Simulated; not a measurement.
**Ta2N: single-point calculation**

Ta2N (P1, 3 atoms in the cell), computed with DFT PBE, scalar-relativistic, plane waves, PAW, no spin polarisation.

The structure derives from a Materials Project entry. It belongs to a series of runs on one base structure; here: atom 1 (Ta) moved by (+0.200, +0.000) A along [1 1 0] and z. Figures and captions count atoms from 1; the log counts them from 0 in places.

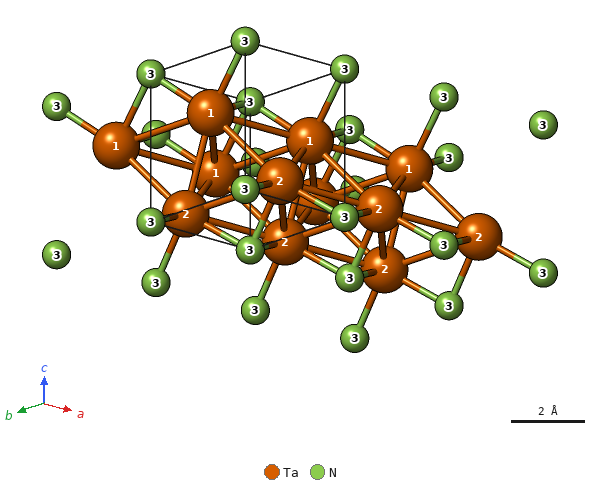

*The structure as given in the input (ball-and-stick view of the cell of the calculation, set on other vectors, repeated 3 × 2 × 1, seen at an oblique angle; atoms are numbered from 1 in the order of the input). An atom can appear more than once, as a periodic image.*

Near neighbours in the periodic cell (some may lie outside the picture): Ta has 3 N at 2.07 to 2.34 Å and 12 Ta at 2.88 to 3.16 Å; N has 6 Ta at 2.07 to 2.34 Å.

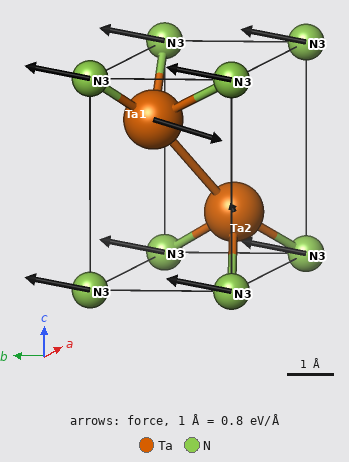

*Forces on the atoms as black arrows (ball-and-stick view of the cell of the calculation, set on other vectors, seen at an oblique angle; atoms are numbered from 1 in the order of the input).*

The largest act on Ta1 (1.27 eV/Å); N3 (1.17 eV/Å). The geometry is not a stationary point of this energy.

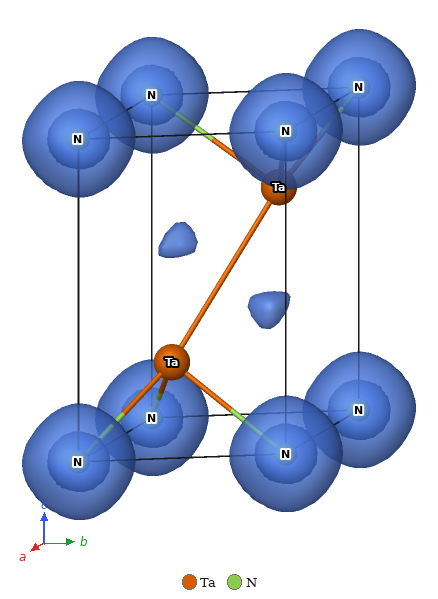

*Isosurface of the ELF at 0.7 (blue), seen slightly off an axis. Core shells and regions of very low density are left out. Sticks mark near contacts. The outline is the cell set on symmetry axes.*

Profiles from the grid: Ta–N (2.07 Å): the ELF peaks at about 0.80 in the valence shell of N, 0.6 Å from its nucleus, and drops to about 0.20 between the two atoms; a polar contact without a shared pair, in a metal. Ta–Ta (2.88 Å): the ELF is about 0.40 at the midpoint; no localised pair between them. The plotted fields are those of the smooth pseudo-waves, so they aren't physical inside the PAW spheres.

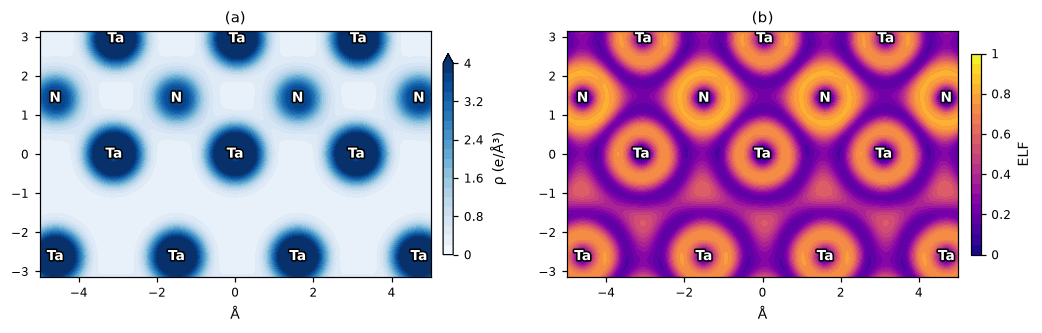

*(a) valence electron density; (b) electron localisation function on the (011̄) plane of the conventional cell.*

The section cuts through Ta and N sites. Ta–N (2.07 Å): the density is about 0.76 e/Å³ at the midpoint; the ELF peaks at about 0.80 in the valence shell of N, 0.6 Å from its nucleus, and drops to about 0.20 between the two atoms; no shared pair; the contact is polar. Ta–N (2.15 Å): ρ at the midpoint is about 0.64 e/Å³; the ELF peaks at about 0.80 in the valence shell of N, 0.6 Å from its nucleus, and drops to about 0.20 between the two atoms (no shared pair; the contact is polar). Ta–Ta (2.96 Å): the density is about 0.28 e/Å³ at the midpoint; the ELF is about 0.25 at the midpoint; no shared electron pair. Ta–Ta (3.02 Å): ρ is about 0.26 e/Å³ halfway; the ELF is about 0.35 at the midpoint (no shared electron pair). Ta–Ta (3.08 Å): the density is about 0.25 e/Å³ at the midpoint; the ELF is about 0.35 at the midpoint; no localised pair between them. Away from the nuclei the density in this plane falls to 0.22 e/Å³ at its lowest. The strong features right at Ta lie inside the PAW spheres (semicore, d or f shells) and say nothing about bonding.

The input that produced these results follows, with the program's output.

### The input
```yaml
crystal:
  lattice:
    - [3.1011400556, 0.0, 0.0]
    - [-1.5505700278, 2.6856660688, 0.0]
    - [0.0, 0.0, 4.8818900623]
  atoms:
    - { symbol: Ta, position: [0.7385986047, 0.3859911667, 0.7449050322] }
    - { symbol: Ta, position: [0.3333333333, 0.6666666667, 0.2550949678] }
    - { symbol: "N", position: [0.0, 0.0, 0.0] }
basis:
  ecutwfc: 420
kpoints:
  mp_grid: { grid: [18, 18, 10] }
hamiltonian:
  xc: pbe
scf:
  occupations: { method: gaussian, width: 0.15 }
output:
  forces: true
  stress: true
  eigenvalues: true
  write_density: true
  write_potential: true
  elf: true
  volumetric_format: npy
```

Command:
```bash
dft run input.yaml --threads 2 --pin off --max-ram 5120MiB --backend cpu --events-out ev --progress --plain --runs-dir out
```

### What the program printed
```
Engine: dft, x86_64-unknown-linux-gnu
Pseudopotentials: kind: paw
Pseudopotential: Ta, paw, valence charge 13, recommended cutoff 420 eV (normal), Ta.paw
Pseudopotential: N, paw, valence charge 5, recommended cutoff 420 eV (normal), N.paw
Functional definition: PBE
  parameter kappa = 0.804
  parameter beta = 0.06672455060314922
  exchange = pbe_x(kappa = kappa, mu = beta*pi^2/3)
  correlation = pbe_c(beta = beta)
Crystal: 3 atoms, lattice volume = 40.659 Å³
Basis set: ecut = 420 eV, 773 PW (Γ), exchange–correlation on 48×48×72 points (8 copies of the dense FFT grid, shifted against one another)
Bands: 20, of which v1, the nominal top of the filled ones, is band 16 counted from 1 (15 counted from 0)
Symmetry: 1 space group operations
Space group: P1 (ITA 1), of the structure as read, at distance tolerance 3.4e-5 Å
k-points: 1624 of 3240 (time reversal used)
Non-local potential: Ta, projectors of the file, l = 0: 3, l = 1: 2, l = 2: 2, l = 3: 1
Non-local potential: N, projectors of the file, l = 0: 2, l = 1: 2, l = 2: 1
PAW form: soft (Blöchl's): semilocal exchange-correlation on the pseudo side does not see the compensation charge
PAW one-centre angular grid: Ta, 590 points (default); XC on 64 Gauss nodes
PAW one-centre angular grid: N, 110 points (default); XC on 64 Gauss nodes
Initial density: superposition of atomic densities (neutral atoms: chi_scale 0, normalization atom), corrected by the library's trained network
Initial wavefunctions: pseudopotential atomic-orbital guess
Functional: x = pbe(κ = 0.804, μ = 0.2195149727645171), c = pbe(β = 0.06672455060314922)
SCF iter   1: F=—  HF=-20250.803102 eV  |F-HF|=—  |Δ(HF+E_count)|=         —  Δρ=5.86e-3  dr2=1.45e-2  ethr=1.77e-3  ⟨swp⟩=5.0  Hψ=142766  notcnv=0
preconditioner: auto → Kerker (q_TF=auto, 2.608 Å⁻¹)  [metal: Δε(μ)=0.001 eV  Ē_g=8.370 eV  σ=0.150 eV  W_gap=0.00  n_scr=10 (ndim 8)  ℏωp=22.6 eV  f_vac=0.000  D(μ)=1.22/eV (n_scr^D=2)]
SCF iter   2: F=—  HF=-20250.801335 eV  |F-HF|=—  |Δ(HF+E_count)|=   1.77e-3  Δρ=3.47e-3  dr2=4.77e-3  ethr=4.68e-5  ⟨swp⟩=1.0  Hψ=45472  notcnv=0
SCF iter   3: F=—  HF=-20250.800780 eV  |F-HF|=—  |Δ(HF+E_count)|=   5.55e-4  Δρ=9.82e-4  dr2=7.30e-4  ethr=1.54e-5  ⟨swp⟩=2.0  Hψ=37597  notcnv=0
SCF iter   4: F=—  HF=-20250.800646 eV  |F-HF|=—  |Δ(HF+E_count)|=   1.34e-4  Δρ=2.89e-4  dr2=2.69e-5  ethr=2.36e-6  ⟨swp⟩=2.0  Hψ=44202  notcnv=0
SCF iter   5: F=—  HF=-20250.800652 eV  |F-HF|=—  |Δ(HF+E_count)|=   6.33e-6  Δρ=9.09e-5  dr2=5.83e-6  ethr=8.69e-8  ⟨swp⟩=2.0  Hψ=44425  notcnv=0
SCF iter   6: F=—  HF=-20250.800652 eV  |F-HF|=—  |Δ(HF+E_count)|=   8.32e-7  Δρ=2.23e-5  dr2=1.83e-7  ethr=1.88e-8  ⟨swp⟩=2.0  Hψ=41705  notcnv=0
SCF iter   7: F=-20250.800652 eV  HF=-20250.800652 eV  |F-HF|=2.68e-9  |Δ(HF+E_count)|=   5.11e-9  Δρ=4.55e-6  dr2=8.54e-9  ethr=3.23e-10  ⟨swp⟩=9.5  Hψ=202695  notcnv=0
SCF 1 converged in 7 iterations: F = -20250.800652 eV  dr2 = 8.54e-9
  greatest PAW one-centre occupation: 0.999 electrons in one spin orbital (limit 2), on the Ta atom at site 0 (counted from 0), in its partial waves of l = 0
SCF converged after 7 iterations
Free energy (F): -20250.800652 eV
Harris-Foulkes:  -20250.800652 eV  (|F-HF|=2.68e-9)
Internal energy: -20250.786948 eV  (E = F + TS)
E sigma→0 (E₀):  -20250.793800 eV
Entropy (-TS):   -0.013703 eV (-4.568 meV/atom)
Fermi energy:    19.653470 eV
--- Per-component energies (eV) ---
  E_band       = -177.033607
  E_kinetic    = 865.125105
  E_local      = -1247.906350  (includes V_loc(G=0)·N_el)
  E_nonlocal   = 73.851319
  E_hartree    = 431.847964
  E_xc         = -498.292837
  E_vxc        = -486.247519  (∫ρ·V_xc dr)
  E_paw        = -16920.756652  (= ΣΔE_a)
  E_vpaw       = -245.552706  (= ΣTr[D̂ρ^β])
  E_aug_tail   = 0.000401  (compensation charges beyond the density's cutoff)
  E_ewald      = -2954.655897
  E_smearing   = -0.013703  (= −TS)
  E_closure    = 0.000000  (closes the sum)
  Σ components = -20250.800652   (vs F -20250.800652, Δ=0.00e0)
--- Forces (eV/Å), atoms counted from 1 ---
  atom   1  Ta    -0.71924053    -0.99557471    -0.34203084
  atom   2  Ta     0.08744884     0.02942427     0.13902256
  atom   3  N      0.63178966     0.96614910     0.20297751
  max |Σ_I F_I| component: 3.08e-5 eV/Å
--- Stress (GPa, compression-positive) ---
        1.408831       0.657320       0.792484
        0.657320       2.317013       2.583121
        0.792485       2.583121       2.873989
  P = ⅓ Tr σ = 2.1999 GPa (21.999 kbar)
--- Band table (eV; the first three rows and the last of 1624) ---
  k-point 0: bands = ["-48.8854", "-48.7985", "-15.9533", "-15.2256", "-15.1707", "-15.1163", "-15.0381", "-14.9497", "2.2734", "11.2844", "13.5549", "13.7716", "14.7117", "18.5945", "19.3220", "19.4014", "19.7637", "20.2482", "20.3452", "20.7542"]
  k-point 1: bands = ["-48.8836", "-48.8004", "-15.9310", "-15.2226", "-15.1697", "-15.1173", "-15.0429", "-14.9739", "2.2943", "11.2137", "13.5324", "13.7657", "14.8414", "18.4762", "19.2080", "19.4145", "19.7020", "20.3131", "20.5008", "20.9817"]
  k-point 2: bands = ["-48.8785", "-48.8056", "-15.8657", "-15.2155", "-15.1673", "-15.1202", "-15.0649", "-15.0336", "2.3495", "11.0408", "13.4756", "13.7506", "15.1945", "18.1810", "18.9783", "19.2423", "19.8628", "20.5676", "20.8904", "21.4165"]
  k-point 1623: bands = ["-48.8212", "-48.7881", "-15.8988", "-15.8501", "-15.3300", "-15.3166", "-15.1784", "-15.1604", "3.0641", "11.2535", "12.9957", "13.6592", "16.3670", "17.4607", "17.6205", "19.2446", "20.6793", "22.9000", "23.3624", "23.7837"]
```

### Summary

```tsv
quantity	value
outcome	converged
space group (tolerance 0.01 Å)	P1 (1)
electrons treated	31
free energy	−20250.8007 eV
Fermi energy	19.653 eV
gap on the k-point mesh	none (metallic)
pressure	2.20 GPa
largest force (length of the vector)	1.275 eV/Å
hardware	2 threads of Intel Xeon @ 2.90GHz (Ice Lake), 192 GiB of memory available, shared host
wall time	67 s (CPU time 2.2 min)
peak memory	1.4 GiB
```

Spin–orbit coupling is left out, which matters for Ta. The cell holds an odd number of electrons but the run has no spin polarisation.
